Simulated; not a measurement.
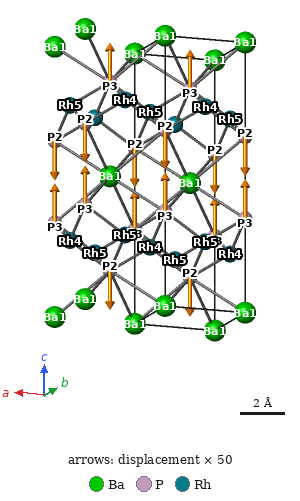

A relaxation of crystalline BaP2Rh2 (set up in I4/mmm). The starting structure is drawn; orange arrows show the displacements (the part carried along by the change of the cell is left out), 50 times their true length.

A ball-and-stick model of the conventional cell (2 times the calculation's cell), repeated 2 × 1 × 1 with one cell outlined, seen from a free direction. Lengths and directions refer to the drawn axes.

All numbers below come from DFT PBEsol, scalar-relativistic, plane waves, PAW.

The input:
```yaml
crystal:
  lattice:
    - [-1.9750285596, 1.9750285596, 6.3954343597]
    - [1.9750285596, -1.9750285596, 6.3954343597]
    - [1.9750285596, 1.9750285596, -6.3954343597]
  atoms:
    - { symbol: Ba, position: [0.0, 0.0, 0.0] }
    - { symbol: P, position: [0.65093222, 0.65093222, 0.0] }
    - { symbol: P, position: [0.34906778, 0.34906778, 0.0] }
    - { symbol: Rh, position: [0.75, 0.25, 0.5] }
    - { symbol: Rh, position: [0.25, 0.75, 0.5] }
basis:
  ecutwfc: 420
kpoints:
  mp_grid: { grid: [12, 12, 12] }
hamiltonian:
  xc: pbesol
scf:
  occupations: { method: gaussian, width: 0.1 }
output:
  forces: true
  stress: true
  eigenvalues: true
  write_density: true
  write_potential: true
  elf: true
  volumetric_format: npy
relax:
  adjacent_minimum: "off"
  f_tol: 0.005
  max_steps: 80
  cell: { stress_tol: 0.05 }
```

Command:
```bash
dft run input.yaml --threads 2 --pin off --max-ram 7168MiB --backend cpu --events-out ev --progress --plain --runs-dir out
```

Q: Which element moves most?

A: Phosphorus: up to 0.038 Å, against 0.000 Å for rhodium.

Q: What happened in the run?

A: Over 3 accepted moves (4 points after the start) the energy falls by 9.0 meV per atom. The largest force component goes from 0.06 to 0.0031 eV/Å. The pressure goes from −3.34 to −0.02 GPa. At 1 point the geometry stayed and the basis and grid were re-selected for the new cell (energy shift of 0.2 meV per atom at most each time). The largest moves relative to the cell, 0.038 Å, are those of P2 and P3. P3 goes along +c. Rh and Ba stay in place. The volume changes by −4.0 %, with a = b 3.950 → 3.908 Å (−1.1 %), c 12.791 → 12.545 Å (−1.9 %). Some distances before and after: Ba1–P2 3.395 → 3.329 Å, Rh4–Rh5 2.793 → 2.764 Å, P2–Rh4 2.347 → 2.336 Å. The space group stays I4/mmm (No. 139).

A run of the PBEsol cell relaxation behind this (5 atoms in its input) took 92 s (wall time) on 2 threads of Intel Xeon Platinum 8488C (Sapphire Rapids), with a peak memory of 0.76 GiB. The host was shared, and the program was a development build.
